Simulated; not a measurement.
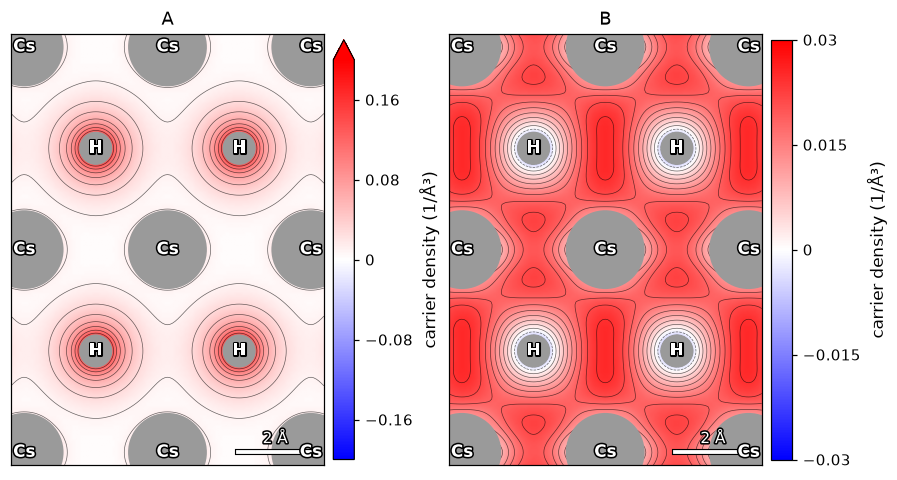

CsH, doped once with holes and once with electrons (0.5 e in the calculation's cell of 2 atoms, uniform background, atoms fixed). Each panel shows the carrier's density (positive where it sits) on the (110) plane of the conventional cell; grey discs cover the cores. Cores are masked to 1.0 Å (Cs) and 0.4 Å (H). This is very heavy doping.

Space group Pm-3m. The cell comes from a database of computed structures, not from a measurement.

These are results of DFT PBE, scalar-relativistic, plane waves, PAW, not measurements.

Question: Which panel shows the hole and which the electron?

Answer: A is the hole: outside the cores it is densest at the edge of the masked core of H; it divides as H about 65 % and Cs about 35 %. B is the electron: outside the cores it is densest 1.9 Å from a hydrogen nucleus; it divides as Cs about 70 % and H about 30 %. Shares are sums over atomic cells sized by the Bader volumes, which fill 70 % (Cs) and 30 % (H) of the cell, so only an excess over these marks a preference; they are shares of the net change, screening included, and the band-edge orbitals themselves can be more concentrated.

Run times: 13 s (hole) and 15 s (electron), on 1 thread of Arm Neoverse N1, on a shared host.
